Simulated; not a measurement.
Run report: WSe₂, field-gradient calculation (part 2 of 2)

WSe₂ (6 atoms in the cell); DFT, PBE, PAW with the program's default frozen-core files, scalar-relativistic, no spin polarisation; cutoff 420 eV, 11×11×3 k-mesh, Fermi–Dirac smearing of 0.08 eV. The structure derives from an entry of the Crystallography Open Database. It belongs to a series of runs on one base structure; here: zz strain of +3 %, PAW files.

Geometry of the input (Å; fractional positions):
```
3.2900  0.0000  0.0000
-1.6450  2.8492  0.0000
0.0000  0.0000  13.3591
W  0.3333  0.6667  0.2500
W  0.6667  0.3333  0.7500
Se 0.3333  0.6667  0.6210
Se 0.6667  0.3333  0.1210
Se 0.3333  0.6667  0.8790
Se 0.6667  0.3333  0.3790
```

File rho_z.tsv, continued
```
5.195206	1.840490e0
5.343640	1.227895e0
5.492074	7.041462e-1
5.640509	4.085601e-1
5.788943	2.618847e-1
5.937378	1.810806e-1
6.085812	1.254497e-1
6.234247	8.617777e-2
6.382681	6.135581e-2
6.531116	4.766355e-2
6.679550	4.341988e-2
6.827984	4.766355e-2
6.976419	6.135581e-2
7.124853	8.617777e-2
7.273288	1.254497e-1
7.421722	1.810806e-1
7.570157	2.618847e-1
7.718591	4.085601e-1
7.867026	7.041462e-1
8.015460	1.227895e0
8.163894	1.840490e0
8.312329	2.094614e0
8.460763	1.753580e0
8.609198	1.158257e0
8.757632	7.164596e-1
8.906067	5.030013e-1
9.054501	4.340295e-1
9.202936	4.570700e-1
9.351370	5.632670e-1
9.499804	7.418928e-1
9.648239	9.359060e-1
9.796673	1.073465e0
9.945108	1.131978e0
10.093542	1.131978e0
10.241977	1.073465e0
10.390411	9.359060e-1
10.538846	7.418928e-1
10.687280	5.632670e-1
10.835714	4.570700e-1
10.984149	4.340295e-1
11.132583	5.030013e-1
11.281018	7.164596e-1
11.429452	1.158257e0
11.577887	1.753580e0
11.726321	2.094614e0
11.874756	1.840490e0
12.023190	1.227895e0
12.171624	7.041462e-1
12.320059	4.085601e-1
12.468493	2.618847e-1
12.616928	1.810806e-1
12.765362	1.254497e-1
12.913797	8.617777e-2
13.062231	6.135581e-2
13.210666	4.766355e-2
```

File v_z.tsv
```
# z_ang	v_es[eV]	v_tot[eV]
# format = dft-planar-average/11
# xc	pbe
# density_cutoff_ev	1680
# datasets	W=:simpson_from_first_knot:soft	Se=:simpson_from_first_knot:soft
# lattice	3.289998450	-0.000000000	0.000000000
# lattice	-1.644999225	2.849222237	0.000000000
# lattice	0.000000000	0.000000000	13.359100000
# sites	6
# site	74	0.000000000	1.899481491	3.339775000
# site	74	1.644999225	0.949740745	10.019325000
# site	34	0.000000000	1.899481491	8.296001100
# site	34	1.644999225	0.949740745	1.616451100
# site	34	0.000000000	1.899481491	11.742648900
# site	34	1.644999225	0.949740745	5.063098900
0.000000	1.637530e1	1.105593e1
0.148434	1.628658e1	1.081187e1
0.296869	1.600606e1	1.007902e1
0.445303	1.547684e1	8.915851e0
0.593738	1.455325e1	7.215193e0
0.742172	1.293060e1	4.687431e0
0.890607	1.092286e1	1.768984e0
1.039041	9.332207e0	-6.847563e-1
1.187476	8.383972e0	-2.466334e0
1.335910	7.856259e0	-3.743206e0
1.484344	7.548953e0	-4.609119e0
1.632779	7.367114e0	-5.094611e0
1.781213	7.233437e0	-5.268983e0
1.929648	7.106156e0	-5.221804e0
2.078082	6.973695e0	-5.068943e0
2.226517	6.936744e0	-4.857436e0
2.374951	6.947948e0	-4.751550e0
2.523386	6.341010e0	-5.476793e0
2.671820	4.487980e0	-7.726143e0
2.820254	1.828108e0	-1.102634e1
2.968689	-7.745146e-1	-1.432339e1
3.117123	-2.782780e0	-1.688385e1
3.265558	-3.865775e0	-1.826411e1
3.413992	-3.865775e0	-1.826411e1
3.562427	-2.782780e0	-1.688385e1
3.710861	-7.745146e-1	-1.432339e1
3.859296	1.828108e0	-1.102634e1
4.007730	4.487980e0	-7.726143e0
4.156164	6.341010e0	-5.476793e0
4.304599	6.947948e0	-4.751550e0
4.453033	6.936744e0	-4.857436e0
4.601468	6.973695e0	-5.068943e0
4.749902	7.106156e0	-5.221804e0
4.898337	7.233437e0	-5.268983e0
5.046771	7.367114e0	-5.094611e0
5.195206	7.548953e0	-4.609119e0
5.343640	7.856259e0	-3.743206e0
5.492074	8.383972e0	-2.466334e0
5.640509	9.332207e0	-6.847563e-1
5.788943	1.092286e1	1.768984e0
5.937378	1.293060e1	4.687431e0
6.085812	1.455325e1	7.215193e0
6.234247	1.547684e1	8.915851e0
6.382681	1.600606e1	1.007902e1
6.531116	1.628658e1	1.081187e1
6.679550	1.637530e1	1.105593e1
6.827984	1.628658e1	1.081187e1
6.976419	1.600606e1	1.007902e1
7.124853	1.547684e1	8.915851e0
7.273288	1.455325e1	7.215193e0
7.421722	1.293060e1	4.687431e0
7.570157	1.092286e1	1.768984e0
7.718591	9.332207e0	-6.847563e-1
7.867026	8.383972e0	-2.466334e0
8.015460	7.856259e0	-3.743206e0
8.163894	7.548953e0	-4.609119e0
8.312329	7.367114e0	-5.094611e0
8.460763	7.233437e0	-5.268983e0
8.609198	7.106156e0	-5.221804e0
8.757632	6.973695e0	-5.068943e0
8.906067	6.936744e0	-4.857436e0
9.054501	6.947948e0	-4.751550e0
9.202936	6.341010e0	-5.476793e0
9.351370	4.487980e0	-7.726143e0
9.499804	1.828108e0	-1.102634e1
9.648239	-7.745146e-1	-1.432339e1
9.796673	-2.782780e0	-1.688385e1
9.945108	-3.865775e0	-1.826411e1
10.093542	-3.865775e0	-1.826411e1
10.241977	-2.782780e0	-1.688385e1
10.390411	-7.745146e-1	-1.432339e1
10.538846	1.828108e0	-1.102634e1
10.687280	4.487980e0	-7.726143e0
10.835714	6.341010e0	-5.476793e0
10.984149	6.947948e0	-4.751550e0
11.132583	6.936744e0	-4.857436e0
11.281018	6.973695e0	-5.068943e0
11.429452	7.106156e0	-5.221804e0
11.577887	7.233437e0	-5.268983e0
11.726321	7.367114e0	-5.094611e0
11.874756	7.548953e0	-4.609119e0
12.023190	7.856259e0	-3.743206e0
12.171624	8.383972e0	-2.466334e0
12.320059	9.332207e0	-6.847563e-1
12.468493	1.092286e1	1.768984e0
12.616928	1.293060e1	4.687431e0
12.765362	1.455325e1	7.215193e0
12.913797	1.547684e1	8.915851e0
13.062231	1.600606e1	1.007902e1
13.210666	1.628658e1	1.081187e1
```

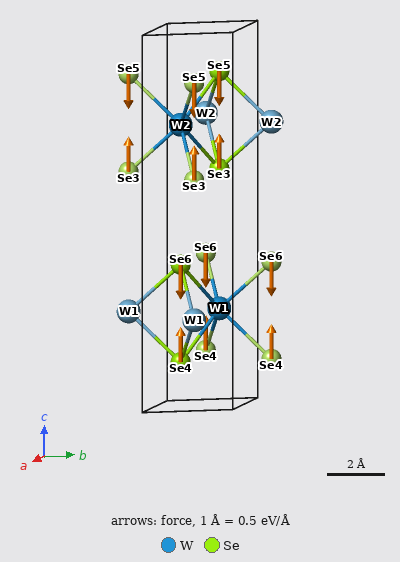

Forces on the atoms as orange arrows (ball-and-stick view of the cell of the calculation, seen slightly off an axis; neighbours outside the cell are drawn fainter; atoms are numbered from 1 in the order of the input). The largest act on all 4 Se atoms (0.62 eV/Å). The geometry is not a stationary point of this energy.

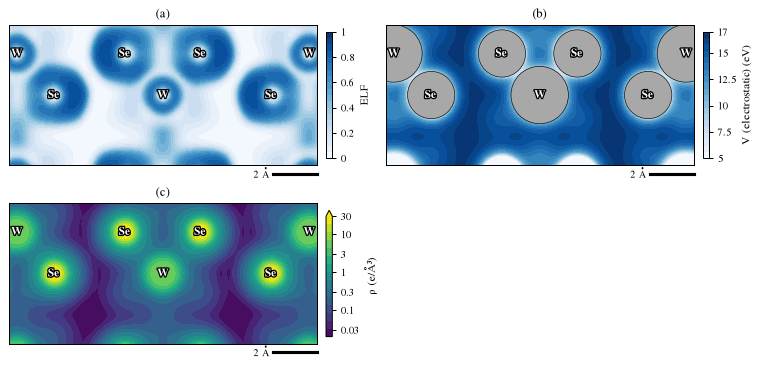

(a) electron localisation function; (b) electrostatic potential energy of an electron; (c) valence pseudo-density on the (110) plane of the conventional cell. Grey discs, where drawn, cover atomic cores. Atoms in the plane: W and Se. W–Se (2.56 Å): the density is about 0.52 e/Å³ at the midpoint; the ELF is about 0.55 at the midpoint. Away from the nuclei the density in this plane falls to 0.01 e/Å³ at its lowest. The strong features right at W lie inside the PAW spheres (semicore, d or f shells) and say nothing about bonding. Outside the cores the potential energy rises away from the atoms and is highest about 2.5 Å from the nearest atoms; outside the discs it spans about 11 eV, and its zero is arbitrary. The plotted fields are those of the smooth pseudo-waves, so they aren't physical inside the PAW spheres.

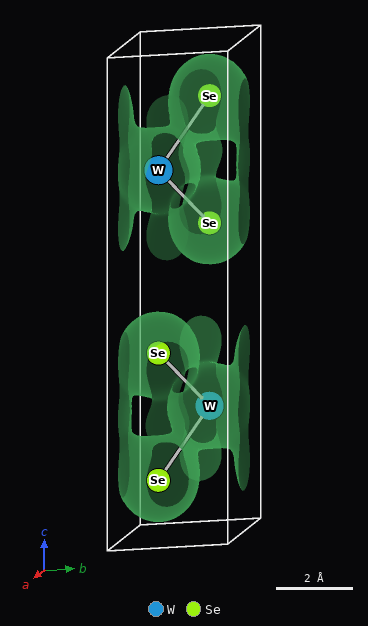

Isosurface of the valence pseudo-density at 0.4 e/Å³ (green), seen slightly off an axis. Sticks mark near contacts. The outline is the cell set on symmetry axes. At this value the density is joined into sheets; it holds about 85 % of the electrons treated as valence (semicore included). On the grid the lowest density along these lines, outside the cores, is 0.52 e/Å³ (W–Se, 2.56 Å).

Results in brief

```json
{"quantity": "outcome", "value": "converged"}
{"quantity": "space group (tolerance 0.01 Å)", "value": "P6₃/mmc (194)"}
{"quantity": "electrons treated", "value": "92"}
{"quantity": "free energy", "value": "−42649.2164 eV"}
{"quantity": "Fermi energy", "value": "12.765 eV"}
{"quantity": "pressure", "value": "−0.80 GPa"}
{"quantity": "field gradient V_zz (10²¹ V/m²)", "value": "W −14.01, W −14.01, Se −5.88, Se −5.88, Se −5.88, Se −5.88"}
{"quantity": "largest force (length of the vector)", "value": "0.622 eV/Å"}
{"quantity": "hardware", "value": "2 threads of Arm Neoverse V2, 24 GiB of memory available, shared host"}
{"quantity": "wall time", "value": "8.7 s (CPU time 17 s)"}
{"quantity": "peak memory", "value": "0.57 GiB"}
```

Notes

The program warns: the field gradients leave out spin–orbit coupling. Spin–orbit coupling is left out, which matters for W.
